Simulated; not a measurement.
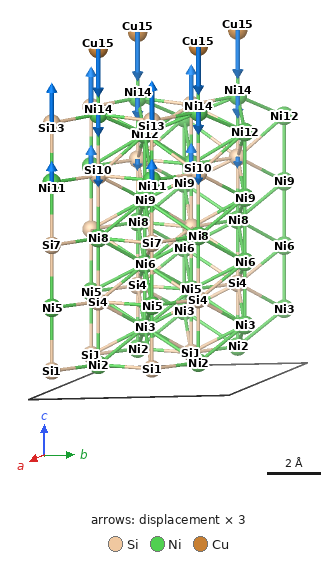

A constrained relaxation of a slab of composition CuSi$_{5}$Ni$_{9}$ (cut from the P6_3/mmc phase). The starting structure is drawn; blue arrows show the displacements, 3 times their true length.

A ball-and-stick model of the 2 × 2 repeat of the cell, outlined in the plane, without the vacuum (origin shifted), seen slightly off an axis.

Case: Cu put at a top Ni site. The slab is the (0 0 1) face of SiNi2 with Cu on it. 6 atoms are held fixed.

Computed with an electronic-structure code, DFT PBEsol, scalar-relativistic, plane waves, PAW. Set-up: plane-wave cutoff 420 eV; k-point mesh 9 × 9 × 1; occupations gaussian; smearing width 0.1 eV; no spin polarisation; dipole correction; atoms relaxed in a fixed cell; force threshold 0.03 eV/Å; at most 70 steps.

Question: Describe the change and its energy.

Answer: The energy falls by 0.764 eV per cell of the calculation in 7 accepted moves (8 points after the start). The largest force component left free by the constraints goes from 1.2 to 0.016 eV/Å. 1 step only repeated the SCF at the same geometry. The atom that moves furthest is Cu15 (0.64 Å along the normal (−c)). Largest moves by element: Cu 0.64 Å, Si 0.53 Å, Ni 0.30 Å. The lattice vectors keep their values. Some distances before and after: Si13–Cu15 3.480 → 2.691 Å, Ni14–Cu15 2.560 → 2.220 Å, Ni12–Si13 2.411 → 2.688 Å, Ni11–Si13 2.313 → 2.559 Å.

Limits of the set-up: the periodic images lie only 3.9 Å apart, so the values are limited by the cell's size; an element that often carries a moment was run without spin polarisation.

Cost: the PBEsol relaxation behind this (15 atoms in its input) took 2 min on 4 threads of Intel Xeon 6975P-C (Granite Rapids), with a peak memory of 1.5 GiB. The command was `dft run input.yaml --threads 4 --pin off --max-ram 10240MiB --backend cpu --events-out ev --progress --plain --runs-dir out`. The host was shared with other jobs. The program was a development build.
